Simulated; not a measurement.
The calculation's input:

```
crystal:
  lattice:
    - [4.5970401622, 0.0, 0.0]
    - [-2.2985200811, 3.9811535627, 0.0]
    - [0.0, 0.0, 7.6442779577]
  atoms:
    - { symbol: Sr, position: [0.0, 0.0, 0.0] }
    - { symbol: Zn, position: [0.3333333333, 0.6666666667, 0.6332863703] }
    - { symbol: Zn, position: [0.6666666667, 0.3333333333, 0.3667136297] }
    - { symbol: Sb, position: [0.3333333333, 0.6666666667, 0.2717314143] }
    - { symbol: Sb, position: [0.6666666667, 0.3333333333, 0.7282685857] }
basis:
  ecutwfc: 500
kpoints:
  mp_grid: { grid: [12, 12, 6] }
hamiltonian:
  xc: r2scan
scf:
  occupations: { method: gaussian, width: 0.1 }
output:
  forces: true
  stress: true
  eigenvalues: true
  write_density: true
  write_potential: true
  elf: true
  volumetric_format: npy
relax:
  adjacent_minimum: "off"
  f_tol: 0.008
  max_steps: 40
  cell: { stress_tol: 0.015, fix: [a, b, gamma] }
```

Run with:

```sh
dft run input.yaml --threads 1 --pin off --max-ram 2560MiB --backend cpu --events-out ev --progress --plain --runs-dir out
```

Below, planes, directions and counts refer to the conventional cell (a = 4.60 Å, b = 4.60 Å, c = 7.63 Å, α = 90.00°, β = 90.00°, γ = 120.00°).

The fields are those of the run's last geometry, not of the input's.

Space group P-3m1; changed on purpose from its base cell (biaxial strain in the a-b plane, c and atoms relaxed: +2.0 %).

Theory: DFT r2SCAN, scalar-relativistic, plane waves, PAW.

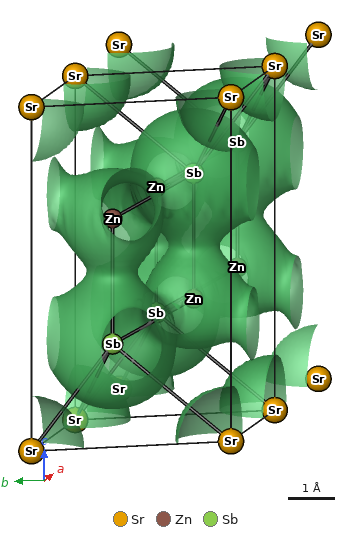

SrZn2Sb2. Isosurface of the valence charge density (pseudo) at 0.2 e/Å³ (green), seen at an oblique angle. Sticks mark near contacts.

Core electrons are frozen (PAW), and the valence fields are smoothed inside the atomic spheres.

### How is the density connected at this value?

At this value the density is joined into sheets; it holds about 90 % of the electrons treated as valence (semicore included). It bridges the sampled Zn–Sb (2.74 Å) contacts, where the density stays above the isovalue. It is pinched off along the sampled Sr–Sb (3.37 Å) contacts. On the grid the lowest density along these lines, outside the cores, is 0.3 e/Å³ (Zn–Sb, 2.74 Å) and 0.12 e/Å³ (Sr–Sb, 3.37 Å).

The r2SCAN cell relaxation behind this (5 atoms in its input) needed 2.9 min on one thread of virtual AMD Turin (Zen 5), with a peak memory of 1.1 GiB. The host was shared, and the program was a development build.
